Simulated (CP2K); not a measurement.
**A series of single points on Si**

System: Si (P6/mmm, 1 atom in the cell).
Method: Kohn-Sham DFT of a periodic cell, PBE, GTH-PBE with UZH-TZVP basis, no spin polarisation (CP2K 2026.2).

The 6 runs differ only in the geometry, by an even scaling of the cell at fixed fractional positions. The structure derives from a Materials Project entry.

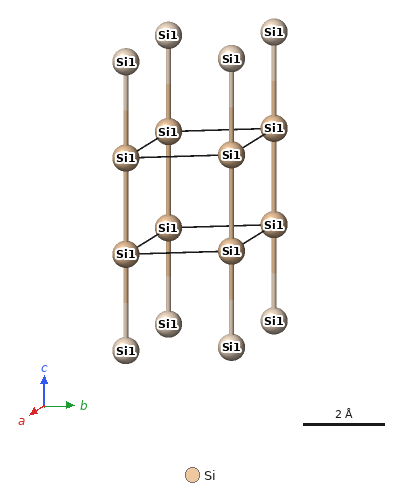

Figure 1. The structure of run 4 (ball-and-stick view of the cell of the calculation, seen slightly off an axis; neighbours outside the cell are drawn fainter; atoms are numbered from 1 in the order of the input).

**Input of run 4**
```
&GLOBAL
  PROJECT si_eos
  RUN_TYPE ENERGY_FORCE
  PRINT_LEVEL LOW
&END GLOBAL
&FORCE_EVAL
  METHOD QS
  STRESS_TENSOR ANALYTICAL
  &DFT
    BASIS_SET_FILE_NAME BASIS_MOLOPT_UZH
    POTENTIAL_FILE_NAME POTENTIAL_UZH
    WFN_RESTART_FILE_NAME previous-RESTART.kp
    &MGRID
      CUTOFF 450
      REL_CUTOFF 60
      NGRIDS 4
    &END MGRID
    &QS
      METHOD GPW
      EPS_DEFAULT 1.0E-10
    &END QS
    &KPOINTS
      SCHEME MONKHORST-PACK 12 12 11
      GAMMA_CENTERED T
      SYMMETRY T
      SYMMETRY_BACKEND SPGLIB
    &END KPOINTS
    &SCF
      SCF_GUESS RESTART
      EPS_SCF 1.0E-6
      MAX_SCF 100
      ADDED_MOS 8
      CHOLESKY OFF
      EPS_EIGVAL 1.0E-7
      &DIAGONALIZATION ON
        ALGORITHM STANDARD
      &END DIAGONALIZATION
      &MIXING ON
        METHOD BROYDEN_MIXING
        ALPHA 0.4
        BETA 1.5
        NBUFFER 8
      &END MIXING
      &SMEAR ON
        METHOD FERMI_DIRAC
        ELECTRONIC_TEMPERATURE [K] 580.226
      &END SMEAR
    &END SCF
    &XC
      &XC_FUNCTIONAL PBE
      &END XC_FUNCTIONAL
    &END XC
    &PRINT
      &KPOINTS ON
      &END KPOINTS
      &MULLIKEN ON
      &END MULLIKEN
      &MO ON
        ENERGIES T
        OCCUPATION_NUMBERS T
        &EACH
          QS_SCF 0
        &END EACH
        ADD_LAST NUMERIC
      &END MO
    &END PRINT
  &END DFT
  &SUBSYS
    &CELL
      ABC 2.6378979089 2.6378979088 2.4826883388
      ALPHA_BETA_GAMMA 90.0000000000 90.0000000000 120.0000000020
      PERIODIC XYZ
    &END CELL
    &COORD
      SCALED
      Si  0.0000000000 0.0000000000 0.0000000000
    &END COORD
    &KIND Si
      BASIS_SET TZVP-MOLOPT-PBE-GTH-q4
      POTENTIAL GTH-PBE-q4
    &END KIND
    &PRINT
      &ATOMIC_COORDINATES ON
      &END ATOMIC_COORDINATES
      &CELL ON
      &END CELL
      &SYMMETRY ON
      &END SYMMETRY
    &END PRINT
  &END SUBSYS
  &PRINT
    &FORCES ON
    &END FORCES
    &STRESS_TENSOR ON
    &END STRESS_TENSOR
  &END PRINT
&END FORCE_EVAL
```

Command:
```bash
OMP_NUM_THREADS=1 cp2k.psmp -i si_eos.inp -o si_eos.out
```

Lattice vectors (Å) and fractional positions of run 4:
```
   2.637898    0.000000    0.000000
  -1.318949    2.284487    0.000000
   0.000000    0.000000    2.482688
Si  0.000000  0.000000  0.000000
```

Run 5 has the same physical settings and fractional positions; its lattice vectors (Å) are:
```
   2.655028    0.000000    0.000000
  -1.327514    2.299321    0.000000
   0.000000    0.000000    2.498810
```

**Results, with one run withheld**

```tsv
run	volume per atom (Å³)	free energy per atom, from the lowest run given (meV)	pressure (GPa)
1	13.788	37.72	10.93
2	14.081	20.63	7.78
3	14.375	9.02	4.96
4	14.961	0.00	0.15
5	15.255	?	?
6	15.548	6.79	−3.70
```

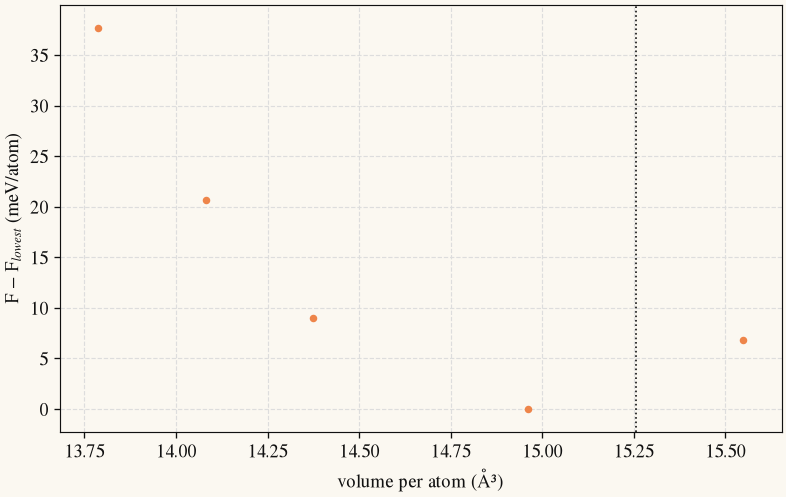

Figure 2. Free energy per atom of the runs given; the dotted line marks run 5.

Fit the runs given and predict run 5.

A cubic polynomial in V^(−2/3) (the Birch–Murnaghan form), fitted to the 5 runs given, misses them by at most 0.01 meV per atom. With x = V^(−2/3) − 0.16796 Å⁻², it reads F = 4.9462 + 2912.4 x + 4.3089e+05 x² + 7.6285e+05 x³ (meV per atom). At run 5 it gives 1.64 meV per atom, and the run itself gives 1.63. The slope of the fit gives a pressure −dF/dV of −1.89 GPa there, and the run prints −1.89 GPa. The fit has its minimum at 14.981 Å³ per atom, where V d²F/dV² gives 109 GPa. Cell shape and fractional positions are held, so this is the stiffness under even scaling; the relaxed bulk modulus wasn't computed.

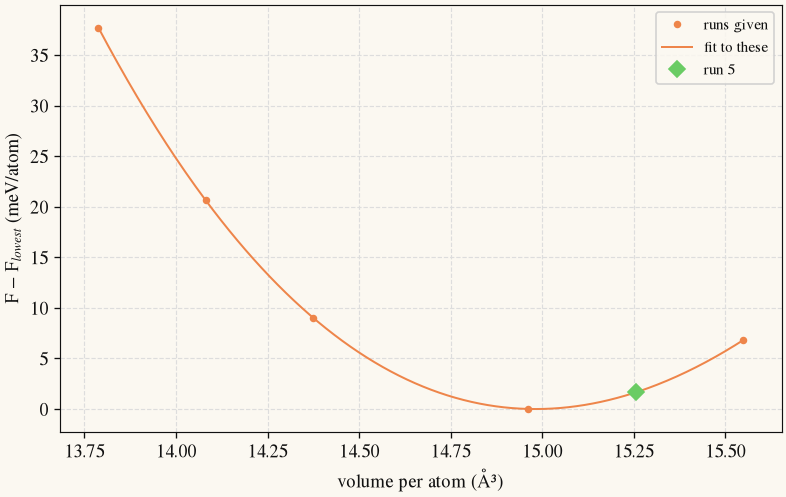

Figure 3. The fit and the withheld run.

**Some lines of the output (run 5)**
```
[...]
 MO| E(Fermi):            0.311732 a.u.          8.482646 eV
 MO| Band gap:            0.067644 a.u.          1.840691 eV
 MO| Band gap:            0.167339 a.u.          4.553521 eV
 MO| Band gap:            0.213985 a.u.          5.822827 eV
 MO| Band gap:            0.222074 a.u.          6.042947 eV
 MO| Band gap:            0.223942 a.u.          6.093781 eV
 MO| Band gap:            0.224351 a.u.          6.104890 eV
 MO| Band gap:            0.073703 a.u.          2.005564 eV
 MO| Band gap:            0.080665 a.u.          2.195016 eV
 MO| Band gap:            0.082212 a.u.          2.237098 eV
 MO| Band gap:            0.082689 a.u.          2.250088 eV
 MO| Band gap:            0.082810 a.u.          2.253373 eV
 MO| Band gap:            0.048245 a.u.          1.312825 eV
 MO| Band gap:            0.148634 a.u.          4.044546 eV
```

Time and hardware: 6 timed runs behind this (PBE single point) took 69 to 88 s of wall time each (median 72 s), on one thread of AMD EPYC 7R43 (Zen 3). The hosts were shared with other jobs.
